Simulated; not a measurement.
A structure file:

```
Al As
1.0
     4.10286    0.00000    0.00000
     0.00000    4.10286    0.00000
     0.00000    0.00000    5.66080
Al As
2 2
Direct
  0.00000 0.00000 0.00000
  0.50000 0.50000 0.50000
  0.50000 0.00000 0.25000
  0.00000 0.50000 0.75000
```

Question: Before looking at a picture, describe the arrangement of atoms.

Answer: The solid is AlAs. The structure has I-4m2 (No. 119) symmetry and a body-centred tetragonal lattice. One cell contains 2 Al, 2 As, 4 atoms in all. The polyhedra are AlAs4 tetrahedra; they share corners. Al is linked to four As in a tetrahedral arrangement at 2.49 Å. Each As atom has four Al in a tetrahedral arrangement at 2.49 Å around it. The bonds build a three-dimensional framework.

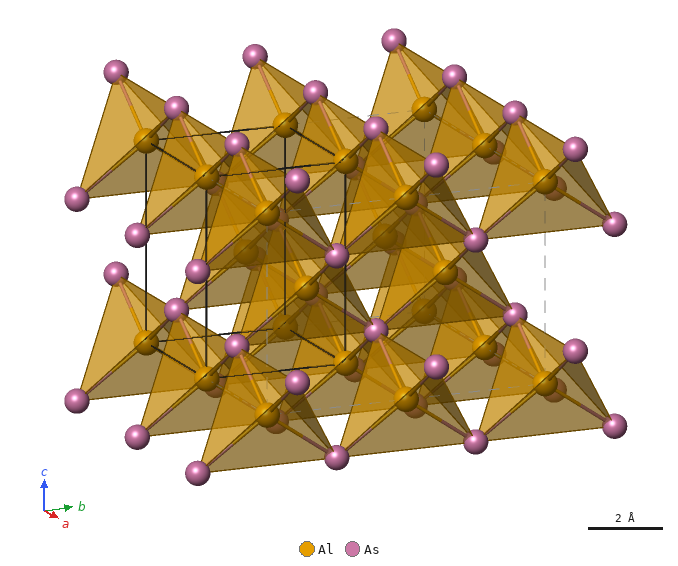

The crystal in a polyhedral representation, seen slightly off an axis. A 2×2×1 array of cells is drawn; the conventional unit cell has the solid edges. Some neighbours outside the box are added. Colours: aluminium orange, arsenic pink.

Its origin is a structure as deposited in the Crystallography Open Database. The cell was then strained or its atoms displaced on purpose. An electronic-structure calculation with the program was run on it.

Time and hardware: the PBEsol single point behind this (2 atoms in its input) took 2.5 s on one thread (processor not recorded). The program was a development build.
